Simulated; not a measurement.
## Energy of TiAl along a shift of atoms along one path

System: TiAl (P3m1, 2 atoms in the cell).
Method: DFT PBEsol, scalar-relativistic, plane waves, PAW, no spin polarisation.

The 6 runs differ only in the geometry, by a shift of atoms along one path in a fixed cell. The shift s is measured from run 4: Ti1 moves along the Cartesian direction (0.00, 0.00, −1.00). The structure derives from a Materials Project entry.

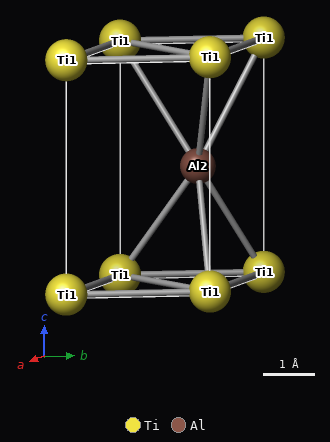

Figure 1. The structure of run 4 (ball-and-stick view of the cell of the calculation, seen slightly off an axis; atoms are numbered from 1 in the order of the input). An atom can appear more than once, as a periodic image.

### Input of run 4
```yaml
crystal:
  lattice:
    - [2.8672622327, 0.0, 0.0]
    - [-1.4336311163, 2.4831219328, 0.0]
    - [0.0, 0.0, 4.678083]
  atoms:
    - { symbol: Ti, position: [0.0, 0.0, 0.0160322081] }
    - { symbol: Al, position: [0.3333333333, 0.6666666667, 0.5] }
basis:
  ecutwfc: 420
kpoints:
  mp_grid: { grid: [18, 18, 10] }
hamiltonian:
  xc: pbesol
scf:
  occupations: { method: gaussian, width: 0.15 }
output:
  forces: true
  stress: true
  eigenvalues: true
```

Command:
```bash
dft run input.yaml --threads 1 --pin off --max-ram 2560MiB --backend cpu --events-out ev --progress --plain --runs-dir out
```

Run 2 differs from it as follows:
```diff
-    - { symbol: Ti, position: [0.0, 0.0, 0.0160322081] }
+    - { symbol: Ti, position: [0.0, 0.0, 0.0320644161] }
```

### Results, with one run withheld

| run | shift s of Ti1 (Å) | free energy per atom, from the lowest run given (meV) | pressure (GPa) | force along the path (eV/Å) |
| --- | --- | --- | --- | --- |
| 1 | −0.1000 | 50.62 | −1.39 | 1.197 |
| 2 | −0.0750 | ? | ? | ? |
| 3 | −0.0500 | 25.14 | −2.10 | 0.844 |
| 4 | 0.0000 | 8.34 | −2.57 | 0.502 |
| 5 | 0.0500 | 0.00 | −2.81 | 0.167 |
| 6 | 0.1750 | 15.68 | −2.37 | −0.671 |

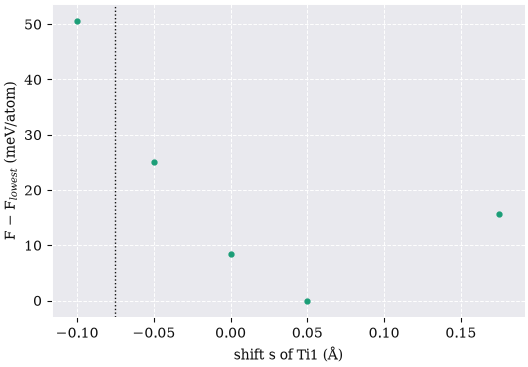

Figure 2. Free energy per atom of the runs given; the dotted line marks run 2.

What should run 2 give?

A cubic polynomial in the coordinate, fitted to the 5 runs given, misses them by at most 0.02 meV per atom. With x = s − 0.0150, it reads F = 4.9402 − 200.08 x + 1695.6 x² − 160.05 x³ (meV per atom). At run 2 it gives 36.80 meV per atom, and the run itself gives 36.78. The slope of the fit gives a force −dF/ds of 1.018 eV/Å along the path (summed over the atoms that move), and the printed forces give 1.018 eV/Å. The fit has its minimum at s = 0.0745 Å.

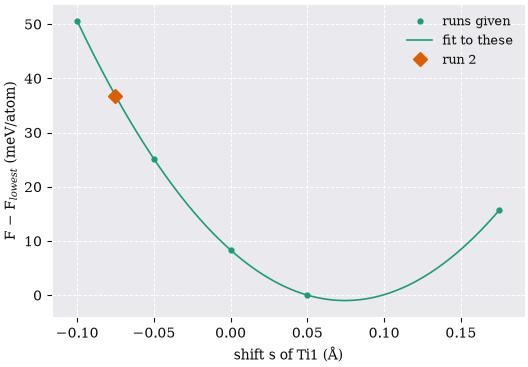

Figure 3. The fit and the withheld run.

### Output, shortened to warnings, some set-up lines, iterations and results (run 2)
```
Basis set: ecut = 420 eV, 663 PW (Γ), exchange–correlation on 40×40×64 points (8 copies of the dense FFT grid, shifted against one another)
Symmetry: 6 space group operations
k-points: 330 of 3240 (time reversal used)
Initial density: superposition of atomic densities (neutral atoms: chi_scale 0, normalization atom), corrected by the library's trained network
[...]
SCF iter   1: F=—  HF=-2998.886433 eV  |F-HF|=—  |Δ(HF+E_count)|=         —  Δρ=8.76e-3  dr2=3.47e-2  ethr=1.77e-3  ⟨swp⟩=5.0  Hψ=19926  notcnv=0
SCF iter   2: F=—  HF=-2998.882138 eV  |F-HF|=—  |Δ(HF+E_count)|=   4.30e-3  Δρ=5.24e-3  dr2=1.51e-2  ethr=2.31e-4  ⟨swp⟩=1.0  Hψ=6600  notcnv=0
SCF iter   3: F=—  HF=-2998.879625 eV  |F-HF|=—  |Δ(HF+E_count)|=   2.51e-3  Δρ=9.13e-4  dr2=6.54e-4  ethr=1.01e-4  ⟨swp⟩=2.0  Hψ=4474  notcnv=0
SCF iter   4: F=—  HF=-2998.879459 eV  |F-HF|=—  |Δ(HF+E_count)|=   1.66e-4  Δρ=2.34e-4  dr2=9.45e-6  ethr=4.36e-6  ⟨swp⟩=2.2  Hψ=5256  notcnv=0
SCF iter   5: F=—  HF=-2998.879435 eV  |F-HF|=—  |Δ(HF+E_count)|=   2.41e-5  Δρ=3.94e-5  dr2=1.15e-6  ethr=6.30e-8  ⟨swp⟩=2.1  Hψ=5968  notcnv=0
SCF iter   6: F=—  HF=-2998.879435 eV  |F-HF|=—  |Δ(HF+E_count)|=   1.65e-7  Δρ=1.73e-5  dr2=2.44e-7  ethr=7.67e-9  ⟨swp⟩=2.0  Hψ=5107  notcnv=0
SCF iter   7: F=-2998.879435 eV  HF=-2998.879435 eV  |F-HF|=4.58e-9  |Δ(HF+E_count)|=   4.84e-8  Δρ=4.80e-6  dr2=9.41e-9  ethr=6.67e-10  ⟨swp⟩=4.4  Hψ=11551  notcnv=0
SCF 1 converged in 7 iterations: F = -2998.879435 eV  dr2 = 9.41e-9
SCF converged after 7 iterations
Free energy (F): -2998.879435 eV
Harris-Foulkes:  -2998.879435 eV  (|F-HF|=4.58e-9)
Internal energy: -2998.850855 eV  (E = F + TS)
E sigma→0 (E₀):  -2998.865145 eV
Entropy (-TS):   -0.028580 eV (-14.290 meV/atom)
Fermi energy:    10.354485 eV
--- Per-component energies (eV) ---
  E_band       = -169.953608
  E_kinetic    = 295.488554
  E_local      = -1161.379300  (includes V_loc(G=0)·N_el)
  E_nonlocal   = 20.002667
  E_hartree    = 500.536580
  E_xc         = -136.282642
  E_vxc        = -150.884584  (∫ρ·V_xc dr)
  E_paw        = -1477.388177  (= ΣΔE_a)
  E_vpaw       = -174.252629  (= ΣTr[D̂ρ^β])
  E_aug_tail   = 0.000105  (compensation charges beyond the density's cutoff)
  E_ewald      = -1039.987166
  E_core_change = 0.158523  (= ΣΔE_core)
  E_smearing   = -0.028580  (= −TS)
  E_closure    = 0.000000  (closes the sum)
  Σ components = -2998.879435   (vs F -2998.879435, Δ=0.00e0)
--- Forces (eV/Å), atoms counted from 1 ---
  atom   1  Ti    -0.00000000    -0.00000000    -1.01844308
  atom   2  Al     0.00000000     0.00000000     1.01847670
  max |Σ_I F_I| component: 3.36e-5 eV/Å
--- Stress (GPa, compression-positive) ---
       -1.679956      -0.000000       0.000000
       -0.000000      -1.679956       0.000000
        0.000000       0.000000      -1.960667
  P = ⅓ Tr σ = -1.7735 GPa (-17.735 kbar)
```

Time and hardware: 6 timed runs behind this (PBEsol single point; inputs of 2 atoms) took 20 to 26 s of wall time each (median 24 s), on one thread of Intel Xeon at 2.5 GHz (Skylake/Cascade Lake). The hosts were shared, so the times are rough. The program was a development build.
